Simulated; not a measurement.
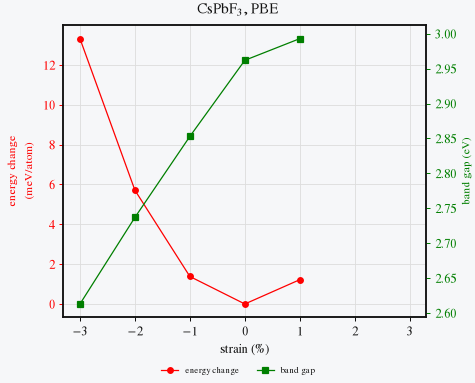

The figure shows the energy change and band gap against strain for CsPbF₃, space group Pm-3m (No. 221).

Structure:
```
CELL_PARAMETERS angstrom
4.90539 0.00000 0.00000
0.00000 4.90539 0.00000
0.00000 0.00000 4.90539
ATOMIC_POSITIONS crystal
Cs 0.50000 0.50000 0.50000
Pb 0.00000 0.00000 0.00000
F 0.50000 0.00000 0.00000
F 0.00000 0.50000 0.00000
F 0.00000 0.00000 0.50000
```

Computed with an electronic-structure code: energy, stress and cell of a relaxed crystal along a series of strains, atoms and what the cell freedom names relaxed within the symmetry; plane waves with PAW datasets, Γ-centred k mesh; energies extrapolated to zero smearing. Level: PBE, no spin polarisation.

wave cutoff 420 eV; k mesh 6×6×6; occupations Gaussian; smearing width 0.02 eV; strain kind biaxial in the ab plane; cell freedom length and tilt of c free.

The points at strain 2 % and 3 % are left out of the plot. What values does the calculation give there?

| strain (%) | energy change (meV/atom) | band gap (eV) |
| --- | --- | --- |
| 2 | 4.83 | 3.021 |
| 3 | 10.53 | 3.045 |

Wall time of the runs with 5 atoms in the input: PBE single point, 3.7 s on one thread of Intel Xeon Platinum 8488C (Sapphire Rapids); PBE cell relaxation (6 runs), 13 to 24 s each on one thread of Intel Xeon Platinum 8559C (Emerald Rapids). The times give a sense of scale, and aren't a controlled comparison. The hosts were shared, and the program was a development build.
